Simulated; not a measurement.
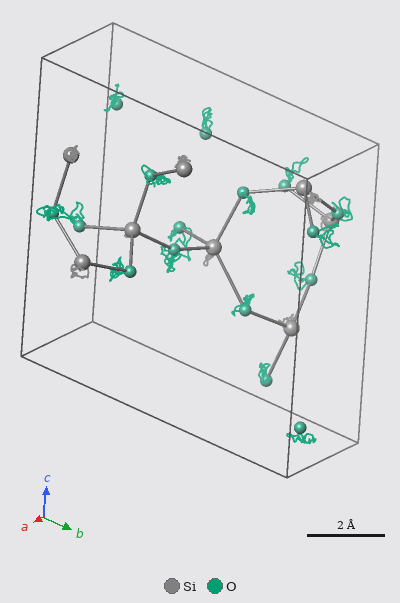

First-principles dynamics of a 24-atom cell of SiO2, 432 fs long. It starts from the last geometry of an earlier run, with fresh velocities. Lines trace each atom's path, in the colour of its element; spheres stand at the starting positions. Seen slightly off an axis in the simulation cell.

Computed with DFT PBE, scalar-relativistic, plane waves, PAW. Settings: plane-wave cutoff 420 eV; k-point mesh 2 × 2 × 2; Fermi-Dirac smearing 0.103 eV; volume 1.06 times that of the reference cell; Langevin thermostat (NVT); set temperature 1200 K; time step 2 fs; friction 0.02 per fs.

Input
```yaml
crystal:
  lattice:
    - [-4.7117606428, 4.7117606428, 4.2475511088]
    - [4.7117606428, -4.7117606428, 4.2475511088]
    - [4.7117606428, 4.7117606428, -4.2475511088]
  atoms:
    - { symbol: Si, position: [0.8630192042, 0.1651895581, 0.3658940042] }
    - { symbol: Si, position: [0.9880650002, 0.544484212, 0.8470221783] }
    - { symbol: Si, position: [0.240747899, 0.7882877269, 0.3261293183] }
    - { symbol: Si, position: [0.5948249747, 0.2725843163, 0.4867184286] }
    - { symbol: Si, position: [0.9249961418, 0.1126601609, 0.7106788715] }
    - { symbol: Si, position: [0.6170359356, 0.8926134971, 0.8823787645] }
    - { symbol: Si, position: [0.357393174, 0.5131828234, 0.498797679] }
    - { symbol: Si, position: [0.1965263865, 0.8948001268, 0.7246577769] }
    - { symbol: O, position: [0.3978444845, 0.0286806784, 0.3775696249] }
    - { symbol: O, position: [1.0623898741, 0.6645644079, 0.07993419] }
    - { symbol: O, position: [0.7570945378, 0.315325999, 0.383754668] }
    - { symbol: O, position: [0.7824089957, -0.0206089598, 0.7899827233] }
    - { symbol: O, position: [0.7653666634, 0.9769670416, 0.1308875887] }
    - { symbol: O, position: [0.728030248, 0.3582932346, 0.7195232843] }
    - { symbol: O, position: [0.4890444941, 0.6404404727, 0.7492955636] }
    - { symbol: O, position: [0.1178505922, 0.0633585118, 0.7675659312] }
    - { symbol: O, position: [1.0873687067, 0.3877646346, 0.7974168626] }
    - { symbol: O, position: [0.0724733271, 0.6856005909, 0.7412159768] }
    - { symbol: O, position: [0.3473424831, 0.641821024, 0.339727083] }
    - { symbol: O, position: [0.169884855, 0.8301768002, 0.497463508] }
    - { symbol: O, position: [0.1180907504, 0.3239134201, 0.4605746037] }
    - { symbol: O, position: [0.7818984762, 0.0248322043, 0.4654735187] }
    - { symbol: O, position: [0.4753404171, 0.3993192116, 0.4585321892] }
    - { symbol: O, position: [0.4437076254, 0.9804755423, 0.8120513647] }
basis:
  ecutwfc: 420
kpoints:
  mp_grid: { grid: [2, 2, 2], shift: [0.5, 0.5, 0.5] }
hamiltonian:
  xc: pbe
scf:
  occupations: { method: fermi_dirac, width: 0.1034 }
  lower_state_search: "off"
  convergence: { dr2_threshold: 1.0e-07 }
output:
  forces: true
  stress: true
md:
  timestep: 2.0
  n_steps: 216
  ensemble: nvt_langevin
  temperature: 1200.0
  initial_velocities: maxwell_boltzmann
  seed: 34118
  friction: 0.02
```

Run as
```bash
dft run input.yaml --threads 4 --pin off --max-ram 9216MiB --backend cpu --events-out ev --progress --plain --runs-dir out
```

### Describe the motion.

Root-mean-square distances from the starting positions over the second half, with the common drift of all atoms taken out: O 0.42 Å, Si 0.28 Å. Against the typical shortest distance between atoms in the first frame, about 1.6 Å these are wide excursions, but the first-neighbour bonds of the start all hold: the network flexes, or its layers or units shift against each other, without breaking. The mean temperature in the second half is 1139 K (standard deviation 169 K). The potential energy still changes at the end, so equilibrium isn't shown. The potential energy in the second half lies on average 35.1 meV per atom below the first frame. The mean pressure there is −1.8 GPa.

Cost: 8.9 min on 4 threads of Intel(R) Xeon(R) CPU @ 2.60GHz (Ice Lake), on a shared host, peak memory 0.95 GiB.
